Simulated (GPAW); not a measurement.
# Se (P-1) in GPAW: reference runs

Aim: a first look at Se with PBE, on the cell as given.

All numbers are computed with GPAW 26.7.0; they aren't measurements. Logs are shortened: lines on timing, memory, paths and dates and some standing lists are left out, and cuts for length are marked. The log counts tension as positive stress, the text compression.

### 1 The cell of the first run

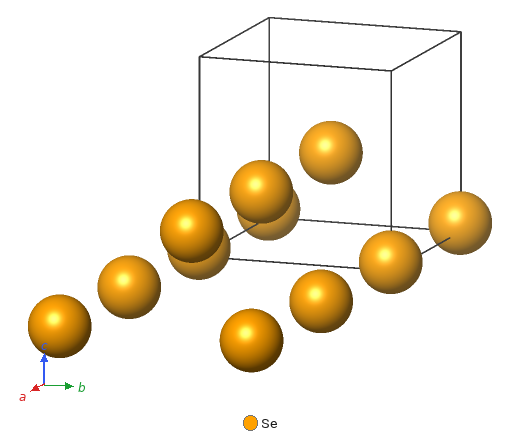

The structure, seen slightly off an axis (selenium orange).

This isn't the form of Se at room conditions, which is trigonal, of chains.

### 2 Single point, PBE (a zone-boundary wave of random shape, sigma 0.1 Å)

run.py reads:

```python
from ase import Atoms
from ase.dft.bandgap import bandgap
from ase.io import write
from ase.units import Bohr, GPa
from gpaw import GPAW, PW
from gpaw.elf import elf_from_dft_calculation

atoms = Atoms(['Se', 'Se'],
              cell=[[0.0, -3.40689723, 0.0],
                    [-3.40689723, 0.0, 0.0],
                    [0.0, 0.0, -3.40689723]],
              scaled_positions=[[0.48849725, 0.49932641, 0.45500946],
                                [0.01150275, 0.00067359, 0.04499054]],
              pbc=True)

calc = GPAW(mode=PW(600),
            xc='PBE',
            kpts={'size': (8, 8, 8), 'gamma': True},
            occupations={'name': 'fermi-dirac', 'width': 0.05},
            nbands=14,
            convergence={'density': 1e-05, 'energy': 1e-05},
            maxiter=150,
            txt='gpaw.txt')
atoms.calc = calc
energy = atoms.get_potential_energy()
forces = atoms.get_forces()
stress = atoms.get_stress()
calc.write('gs.gpw')
write('result.traj', atoms)
print(f'Energy: {energy:.6f} eV')
print('Forces (eV/A):')
print(forces.round(4))
print('Stress (GPa):', (stress / GPa).round(3))
print('Fermi level:', round(calc.get_fermi_level(), 4), 'eV')
print(f'Gap: {bandgap(calc)[0]:.4f} eV, direct: {bandgap(calc, direct=True)[0]:.4f} eV')

# fields on the real-space grid
write('density.cube', atoms, data=calc.get_pseudo_density() * Bohr**3)
write('potential.cube', atoms, data=calc.get_electrostatic_potential())
write('elf.cube', atoms, data=elf_from_dft_calculation(calc).data)
```

Potentials or basis: GPAW PAW data sets (gpaw-data 1.2.1), pw.

Command:

```sh
$ OMP_NUM_THREADS=1 python run.py
```

gpaw.txt:

```text
__  _  _
 | _ |_)|_||  |
 |__||  | ||/\| - 26.7.0

Input parameters:
  mode=PW(ecut=600.0),
  convergence={'density': 1e-05, 'energy': 1e-05},
  kpts=MonkhorstPack(size=(8, 8, 8), gamma=True),
  maxiter=150,
  nbands=14,
  occupations=Occupations(name='fermi-dirac', width=0.05),
  xc=XC(name='PBE')

Diagonalizing LCAO Hamiltonian
Converting LCAO to pw mode

            Se

       Se

Atoms  # Å, Bohr magnetons
|   | symbol |         x |         y |         z |    initial magnetic moments |
|---|--------|-----------|-----------|-----------|-----------------------------|
| 0 |     Se | -1.701154 | -1.664260 | -1.550170 | ( 0.0000,  0.0000,  0.0000) |
| 1 |     Se | -0.002295 | -0.039189 | -0.153278 | ( 0.0000,  0.0000,  0.0000) |

Unit cell  # Å
| periodic |         x |         y |         z |  lengths |    angles |
|----------|-----------|-----------|-----------|----------|-----------|
|      yes |  0.000000 | -3.406897 |  0.000000 | 3.406897 | 90.000000 |
|      yes | -3.406897 |  0.000000 |  0.000000 | 3.406897 | 90.000000 |
|      yes |  0.000000 |  0.000000 | -3.406897 | 3.406897 | 90.000000 |

Number of symmetries: 1
Symmetry operations  # r_c * U_cc + t_c -> r_c
|   | kind |            matrix            |
|---|------|------------------------------|
| 0 |  E   |  1, 0, 0,  0, 1, 0,  0, 0, 1 |

BZ-sampling:
  Number of BZ points: 512
  Number of IBZ points: 260

  Monkhorst-Pack size: [8, 8, 8]
  Monkhorst-Pack shift: [0.0625, 0.0625, 0.0625]

K-points  # in reciprocal-cell coordinates
|     |                                coordinates |     weight |
|-----|--------------------------------------------|------------|
|   0 | (  0.00000000,   0.00000000,   0.00000000) | 0.00195312 |
|   1 | (  0.00000000,   0.00000000,   0.12500000) | 0.00390625 |
|   2 | (  0.00000000,   0.00000000,   0.25000000) | 0.00390625 |
|   3 | (  0.00000000,   0.00000000,   0.37500000) | 0.00390625 |
|   4 | (  0.00000000,   0.00000000,   0.50000000) | 0.00195312 |
|   5 | (  0.00000000,   0.12500000,  -0.37500000) | 0.00390625 |
|   6 | (  0.00000000,   0.12500000,  -0.25000000) | 0.00390625 |
|   7 | (  0.00000000,   0.12500000,  -0.12500000) | 0.00390625 |
|   8 | (  0.00000000,   0.12500000,   0.00000000) | 0.00390625 |
|   9 | (  0.00000000,   0.12500000,   0.12500000) | 0.00390625 |
| ... |                                            |            |
| 259 | (  0.50000000,   0.50000000,   0.50000000) | 0.00195312 |

Plane wave coefficients: 1357
Cutoff: 600.0 eV

Spin-components: 1 (collinear spins)
Bands:           14
Projectors:      10
Spin-degeneracy: 2
Datatype:        complex128

Parallelization:
  kpt:    1
  domain: 1
  band:   1

Density:
  Valence electrons: 12.0
  Components: 1
  Grid points: [20 20 20]
  Charge: 0.0  # |e|

Potential:
  Grid points: [20 20 20]

species:
  Se:
    name:    Selenium
    Z:       34.0
    valence: 6
    core:    28
    charge:  0.0  # [|e|]
    compensation charges:
      type: gauss
      rc: 0.27  # [Å]
      lmax: 2
    cutoffs:
      filter: 1.77  # [Å]
      core: 2.67  # [Å]
    projectors
    | kind |    occ | energy [eV] | rcut [Å] |
    |------|--------|-------------|----------|
    |   4s |  2.000 |     -17.277 |    0.847 |
    |   4p |  4.000 |      -6.512 |    1.005 |
    |    s |        |       9.935 |    0.847 |
    |    p |        |      20.699 |    1.005 |
    |    d |        |       0.000 |    0.847 |

    Using partial waves for Se as LCAO basis

Reference energy: -132207.064261  # eV

eigensolver:
  PPCG
  Converge bands: occupied
  niter=2

density mixing:
  MSR1-Mixer
  Pratt-step length: 0.05
  Maximum mixing coefficient: 0.75
  Old densities: 10
  SVD Regularization: 0.005
  Good broyden scale: 1.0
  Trust region scale: 1.0
  Backstep threshold: 4.0
  History deletion threshold: 6.0
  Fourier metric: weight=20.0, sigma=0.015

occupation numbers:
  Fermi-Dirac:
    width: 0.0500  # eV

poisson solver:
  ecut: 4800.0  # eV

xc functional:
  name: PBE with 2 nearest neighbor stencil

convergence criteria:
- Maximum integral of absolute [dens]ity change: 1e-05 electrons / valence electron
- Maximum [total energy] change in last 3 cyles: 1e-05 eV / valence electron
- Maximum integral of absolute [eigenst]ate change: 4e-08 eV^2 / valence electron
maximum number of iterations: 150

SCF iterations
|iter     | |      energy | eigst |  dens |
|---------|-|-------------|-------|-------|
|iter:   1| |   -5.891354 | -0.34 |       |
|iter:   2| |   -5.894909 | -2.65 | -1.51 |
|iter:   3| |   -5.893254 | -3.48 | -1.54 |
|iter:   4| |   -5.893791 | -4.79 | -2.11 |
|iter:   5| |   -5.893838 | -5.32 | -2.70 |
|iter:   6| |   -5.893840c| -6.88 | -3.57 |
|iter:   7| |   -5.893840c| -7.79c| -3.96 |
|iter:   8| |   -5.893840c| -7.44c| -4.31 |
|iter:   9| |   -5.893840c| -8.41c| -5.17c|

Converged in 9 steps
Energy contributions relative to reference atoms: (reference = -132207.064261)

Energy contributions:
  Kinetic:           8.921741
  Coulomb:          -7.557433
  Zero:             -0.007212
  External:          0.000000
  Xc:               -7.247345
  Entropy:          -0.007181
  Spinorbit:         0.000000
  ----------------------------
  Free energy:      -5.897431
  Extrapolated:     -5.893840

dipole moment: (12.516476, 11.977963, 10.344758)  # |e|*Ang

Fermi level: 8.430
Eigenvalues  # (at kpt = [0.000, 0.000, 0.000])
| band index |      eig [eV] | occ [0-2] |
|------------|---------------|-----------|
|          0 |        -8.159 |     2.000 |
|          1 |        -1.808 |     2.000 |
|          2 |         4.821 |     2.000 |
|          3 |         4.843 |     2.000 |
|          4 |         5.302 |     2.000 |
|          5 |         9.950 |     0.000 |
|          6 |        11.370 |     0.000 |
|          7 |        11.597 |     0.000 |
|          8 |        12.461 |     0.000 |
|          9 |        14.065 |     0.000 |
|         10 |        19.547 |     0.000 |
|         11 |        20.652 |     0.000 |
|         12 |        21.112 |     0.000 |
|         13 |        21.123 |     0.000 |

No gap
No difference between direct/indirect transitions

Forces  # eV/Ang
|        x |        y |        z |
|----------|----------|----------|
|  0.00587 |  0.10057 |  0.47269 |  # Se   0
| -0.00587 | -0.10058 | -0.47273 |  # Se   1

Stress tensor  # eV/Ang^3
|         x |         y |         z |
|-----------|-----------|-----------|
| -0.016598 |  0.000095 |  0.000146 |
|  0.000095 | -0.020598 |  0.002472 |
|  0.000146 |  0.002472 | -0.042394 |

# Writing to gs.gpw (mode='')
```

Run time: 53 s. Hardware: 1 thread of Intel Xeon Platinum 8488C (Sapphire Rapids), shared host; peak memory 0.27 GiB.

What came out:

```yaml
Free_energy: -5.8974 eV
Pressure: 4.3 GPa
Largest_force: 0.483 eV/Å
Band_gap_on_the_k_mesh: none (metal or under the smearing width)
```

Forces on the atoms (eV/Å):
```
Se   0.006  0.101  0.473
Se  -0.006 -0.101 -0.473
```

Stress tensor (GPa, compression positive):
```
 2.66 -0.02 -0.02
-0.02  3.30 -0.40
-0.02 -0.40  6.79
```

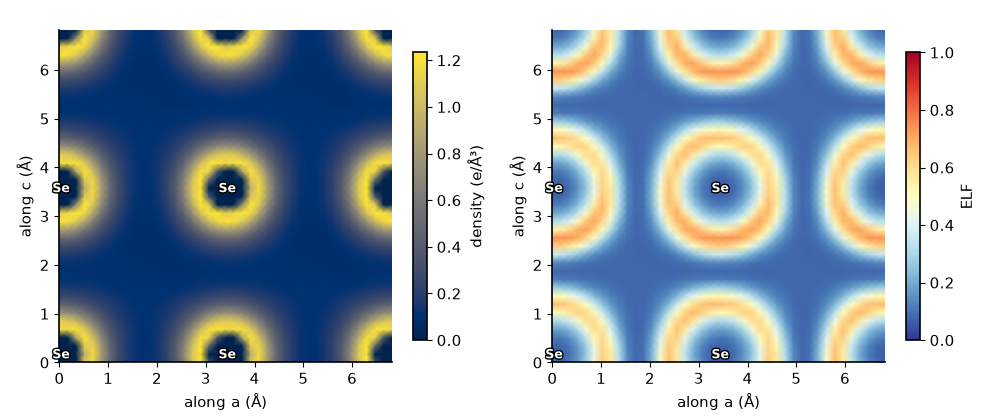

Density (left) and ELF (right) in the ac plane at y = 0.001 (fractional), which holds Se. Only atoms in the plane are labelled. Both are smooth PAW fields of the valence electrons: close to the nuclei they are not physical.

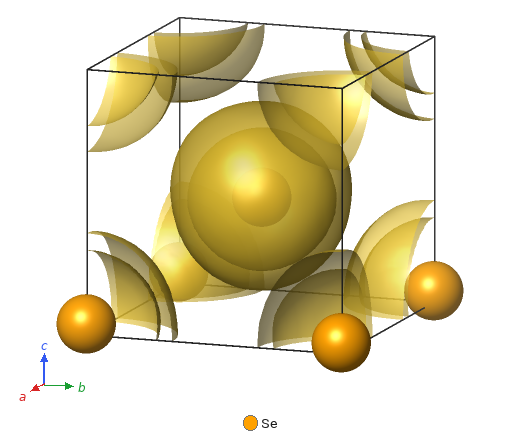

Surface of ELF = 0.59, just under the lower of the main maxima, in one cell; it is cut at the cell's faces.

ELF peaks at 0.74 beside Se, off the lines to its neighbours, 1.0 Å from Se; 0.65 in the shell around Se, 1.0 Å from Se.
